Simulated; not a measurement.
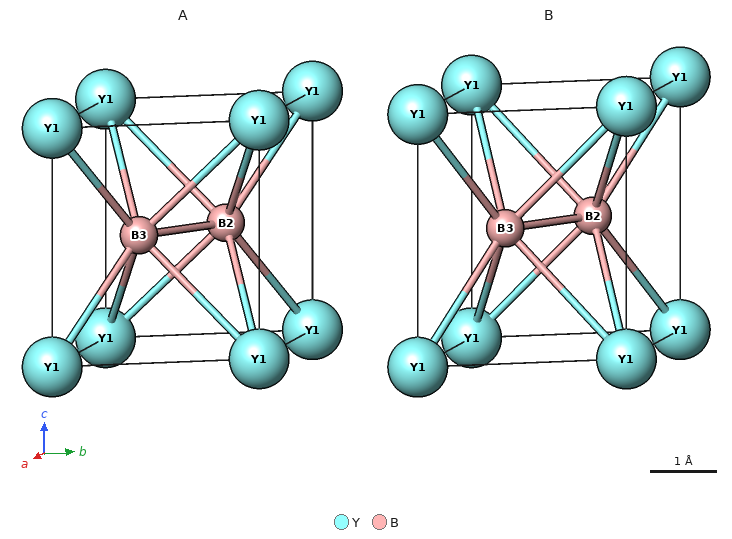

Two geometries of a crystal of YB2 (a generated structure, set up in P6/mmm) (coarse preliminary run), drawn at one scale. One is the start of a relaxation, the other its converged end. The picture is a ball-and-stick view of the cell of the calculation, seen slightly off an axis.

Computed with DFT r2SCAN, scalar-relativistic, plane waves, PAW. (plane-wave cutoff 500 eV; k-point mesh 6 × 6 × 6; occupations gaussian; smearing width 0.1 eV; no spin polarisation; cell and atoms relaxed; force threshold 0.05 eV/Å; at most 60 steps)

> Which one is relaxed?

Structure B is the relaxed one. Case: Sc → Y on all its sites, cell and atoms relaxed. The atoms keep their places relative to the cell (all moves are under 0.005 Å). Cell: a = b 3.264 → 3.291 Å (+0.8 %), c 3.660 → 3.877 Å (+5.9 %). Volume +7.7 %. Among the contacts that change: Y1–B2 2.627 → 2.715 Å, Y1–Y1 3.264 → 3.291 Å, B2–B3 1.884 → 1.900 Å. The space group stays P6/mmm (No. 191). The energy falls by 55.1 meV per atom in 3 accepted moves (4 points after the start). All forces vanish by symmetry, so only the cell relaxes. The pressure goes from 14.99 to 0.06 GPa. At 1 point the geometry stayed and the basis and grid were re-selected for the new cell (energy shift of 0.4 meV per atom at most each time). The run took 12 s on 1 thread of Arm Neoverse V1 (shared host), peak memory 0.36 GiB.
